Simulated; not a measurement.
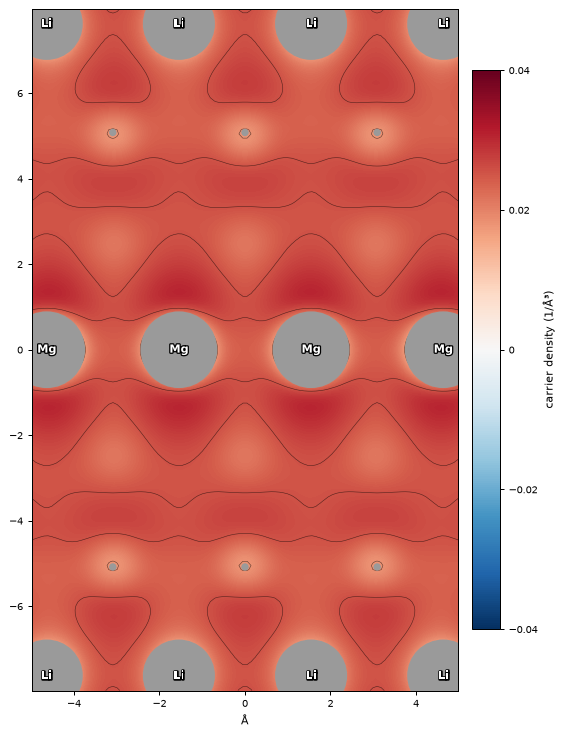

Figure. LiMg. Where the hole sits when 0.5 electron is taken from the 2-atom cell of the calculation (uniform compensating background, atoms fixed); the change of density for each carrier, counted positive where the carrier is: a map on the (010) plane of the conventional cell, with grey discs over the atomic cores. Cores are masked to 0.8 Å (Li) and 0.9 Å (Mg).

Space group R-3m. The cell comes from a database of computed structures, not from a measurement.

These are results of an electronic-structure code, DFT PBEsol, scalar-relativistic, plane waves, PAW, not measurements.

Core electrons are frozen (PAW), so the fields are smoothed inside the atomic spheres.

Q: Where does the doped charge go?

A: The hole is spread through the whole cell, and no element is preferred much beyond its share of the volume; the electrons' screening of the uniform background evens it out.
- Over the whole cell, outside the cores, it is densest 1.4 Å from a magnesium nucleus.
- The counter-flow of charge adds up to under 0.1 e for each carrier.
- These are shares of the net change, screening included; the states that take the carrier can be more concentrated.
- This is very heavy doping, far beyond the dilute limit.

Run times: 21 s (hole) and 24 s (base cell), on 1 thread of Intel(R) Xeon(R) Platinum 8259CL CPU @ 2.50GHz (Skylake/Cascade Lake), with other jobs on the host.
